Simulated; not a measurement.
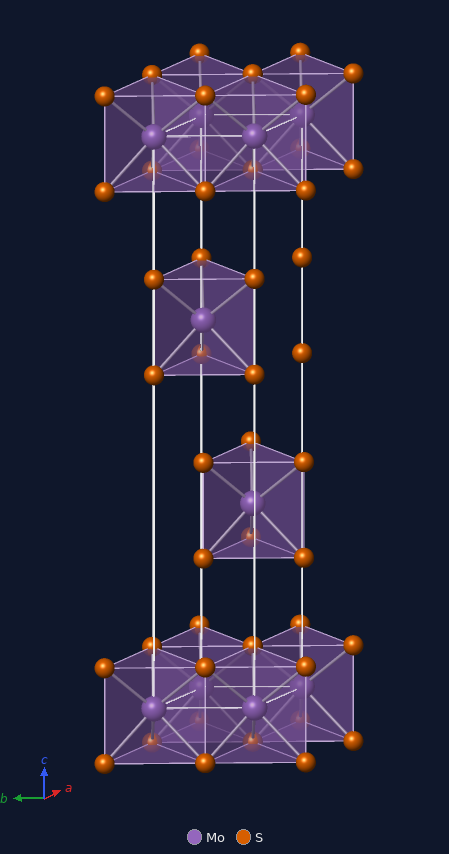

Structure drawing (polyhedral), viewed from a general direction. The conventional unit cell is outlined; an atom on or near a face, edge or corner is repeated at each equivalent position. Some atoms of the next cells are drawn as well.

MoS2, space group R3m (No. 160), a = 3.18 Å, b = 3.18 Å, c = 18.58 Å, α = 90.00°, β = 90.00°, γ = 120.00°.

Theory: DFT, LDA, plane waves, PAW. Numerical settings: a 420 eV plane-wave basis, k-points about 0.23 Å⁻¹ apart, no spin polarisation.

Question: Is it conducting or gapped at this level?

Answer: A semiconductor at this level, with a gap of 0.86 eV, indirect; the smallest direct gap is 1.69 eV.

Question: Which way would the volume go on relaxing?

Answer: The computed pressure is -5.2 GPa (stretched: it would shrink).

Origin of the cell: a structure as deposited in the Crystallography Open Database. Earlier steps of the study may have refined or changed the cell and positions. It went into a calculation with the program.

At this level of theory the cell isn't at rest (stretched, at -5 GPa), so its distances can differ from those at equilibrium, the more so the softer the solid.

Run time: the LDA single point behind this (3 atoms in its input) needed 8 s (wall time) on 2 threads of Arm Neoverse V1, with a peak memory of 0.39 GiB. Launch command: `dft run input.yaml --threads 2 --pin off --max-ram 2211MiB --backend cpu --events-out ev --progress --plain --runs-dir out`. The host was shared with other jobs. The program was a development build.
